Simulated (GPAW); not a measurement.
System: TiAl₃ (space group Pmm2).

Computed with GPAW 26.7.0: PAW DFT in plane waves, on a grid or in atomic orbitals, no spin polarisation; energies at scaled volumes of the given cell, shape and fractions fixed, counted from the fit's minimum, third-order Birch-Murnaghan fit. All runs: no spin polarisation.

| setting | value |
| --- | --- |
| occupations | Fermi–Dirac |
| smearing width | 0.05 eV |
| wave cutoff | 600 eV |

Settings that differ: PBEsol: k mesh 9×6×6, potentials PAW-data-sets-made-by gpaw-setup-for-the-functional; LDA: k mesh 8×5×5, potentials GPAW-PAW-data-sets-(gpaw-data-1.2.1).

Describe the result: the pressure against volume, with one curve for each functional. The cases: PBEsol; LDA.

The fitted equilibrium volumes, smallest first, are LDA 15.526, PBEsol 15.949 Å³/atom. The fitted bulk moduli, smallest first, are PBEsol 104.6, LDA 109.0 GPa. For PBEsol, the pressure falls from 4.39 GPa at volume 15.31 Å³/atom to −7.26 GPa at 17.26 Å³/atom, and changes sign near 15.91 Å³/atom. For LDA, the pressure falls from 1.31 GPa at volume 15.31 Å³/atom to −9.48 GPa at 17.26 Å³/atom, and changes sign near 15.49 Å³/atom.

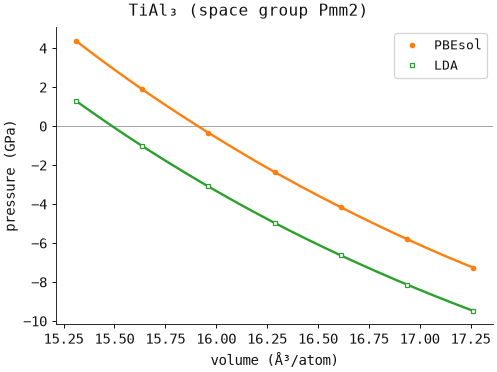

Note: the atomic fractions, and in a volume scan the shape, are frozen while scaling, which makes layered, chain and framework solids too stiff.

Wall-clock times with 4 atoms in the input: LDA equation of state, 4.6 min; PBEsol equation of state, 7.8 min. They ran on one thread of Arm Neoverse V2. This isn't a like-for-like benchmark. The hosts were shared with other jobs, which can slow a run.
